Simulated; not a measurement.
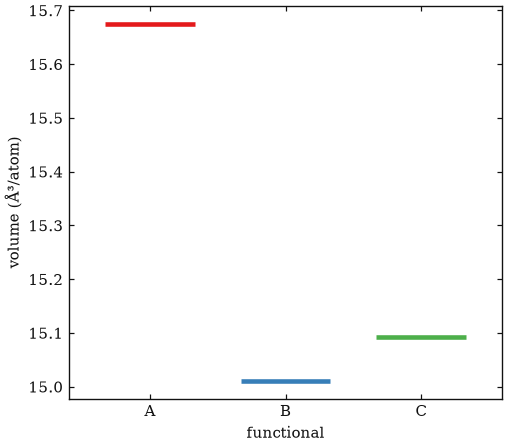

The plot gives the computed volume by functional for CoAs₂, space group Pnnm (No. 58). The labels are replaced by letters. In alphabetical order the cases are: PBE; PBE+D3(BJ); PBEsol.

Structure:
```xyz
6
Lattice="5.0637 0.0000 0.0000 0.0000 5.8564 0.0000 0.0000 0.0000 3.0996" Properties=species:S:1:pos:R:3 pbc="T T T"
Co    2.5319    2.9282    1.5498
Co    0.0000    0.0000    0.0000
As    3.4801    0.7890    1.5498
As    1.5837    5.0673    1.5498
As    0.9482    2.1392    0.0000
As    4.1155    3.7172    0.0000
```

Calculation: volume and cell lengths of one structure relaxed by several density functionals; plane waves with PAW datasets, Γ-centred k mesh. All runs: no spin polarisation.

```json
{"setting": "occupations", "value": "Gaussian"}
{"setting": "smearing width", "value": "0.1 eV"}
```

The space group named is that of the starting cell.

Which letter stands for which functional?

Answer. A: PBE (15.7 Å³/atom); B: PBEsol (15.0 Å³/atom); C: PBE+D3(BJ) (15.1 Å³/atom).

Note: no spin polarisation, a magnetic state may lie lower.

Wall times with 6 atoms in the input, where recorded: PBE cell relaxation, 4.4 min; PBE+D3(BJ) cell relaxation, 4.9 min; PBEsol cell relaxation, 5.3 min. They ran on one thread of Arm Neoverse V1. Each time covers all that its run computed. The hosts were shared, so the times are rough. The program was a development build.
